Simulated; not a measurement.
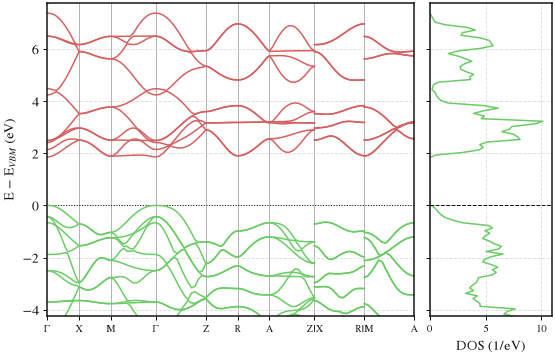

Band structure and density of states. Energies are counted from the top of the valence band.

Q: Which of these calculations gave it?
A. YC$_{2}$, space group I4/mmm (No. 139), 3 atoms in the cell; PBE+SOC
B. CdSe, space group P6_3mc, 4 atoms in the cell; PBE
C. TiO$_{2}$, space group P4_2/mnm (No. 136), 6 atoms in the cell; PBE

A: C. The bands leave a gap. The gap along this path is 1.86 eV and direct: both edges lie at Γ. The top valence level at Γ is a single band, not degenerate (spin aside). The top valence band spans 1.6 eV and the lowest conduction band 1.0 eV. A primitive tetragonal lattice: the path Γ–X–M–Γ–Z–R–A–Z|X–R|M–A runs through the special points of its Brillouin zone.

Method: DFT PBE, scalar-relativistic, plane waves, PAW, no spin polarisation, 6×6×10 k mesh, 420 eV cutoff.

Run times: 3 timed runs behind this (inputs of 3 to 6 atoms) took 51 s to 3.1 min of wall time each, on one thread of Arm Neoverse V2 or Intel Xeon 6975P-C (Granite Rapids). The hosts were shared, and the program was a development build.
